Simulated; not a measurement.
```cif
data_structure
_symmetry_space_group_name_H-M 'P 1'
_symmetry_Int_Tables_number 1
_cell_length_a 2.5061
_cell_length_b 2.5061
_cell_length_c 9.8846
_cell_angle_alpha 90.000
_cell_angle_beta 90.000
_cell_angle_gamma 120.000
_cell_volume 53.76
loop_
_atom_site_label
_atom_site_type_symbol
_atom_site_fract_x
_atom_site_fract_y
_atom_site_fract_z
_atom_site_occupancy
B1 B 0.66667 0.33333 0.33303 1
B2 B 0.33333 0.66667 0.66636 1
B3 B 0.00000 0.00000 0.99970 1
N1 N 0.00000 0.00000 0.33274 1
N2 N 0.66667 0.33333 0.66607 1
N3 N 0.33333 0.66667 0.99940 1
```

Space group R3m; a cell that goes back to a database of computed crystals (as listed there, or changed since), not necessarily the ambient phase.

The calculation used an electronic-structure code, DFT PBE+D3(BJ), scalar-relativistic, plane waves, PAW.

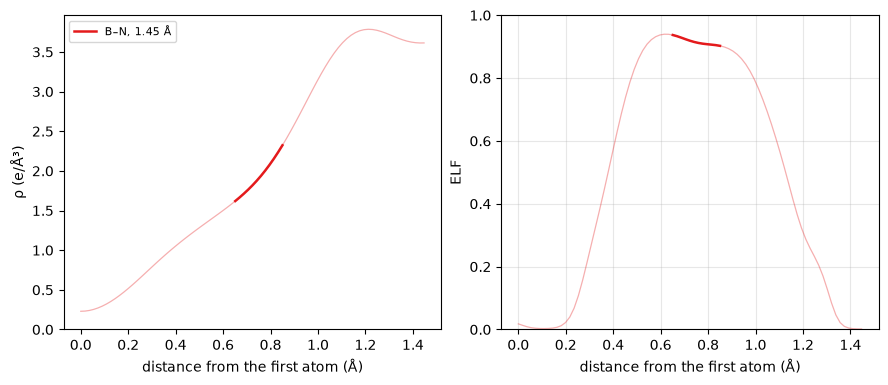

BN. Valence charge density (pseudo) and electron localisation function along straight lines between neighbouring atoms. Thin, pale parts lie inside the atomic spheres.

In a PAW calculation such maps are meaningful between the atoms, not at the nuclei.

What kind of bonding do the profiles show?

B–N (1.45 Å): the density is about 1.8 e/Å³ at the midpoint; the ELF peaks at about 0.95 between the atoms: a shared but strongly polarised pair.

Time and hardware: a run of the PBE+D3(BJ) cell relaxation behind this (2 atoms in its input) needed 17 s of wall time on 2 threads of Arm Neoverse V2, with a peak memory of 0.32 GiB. The command was `dft run input.yaml --threads 2 --pin off --max-ram 4096MiB --backend cpu --events-out ev --progress --plain --runs-dir out`. The host was shared, and the program was a development build.
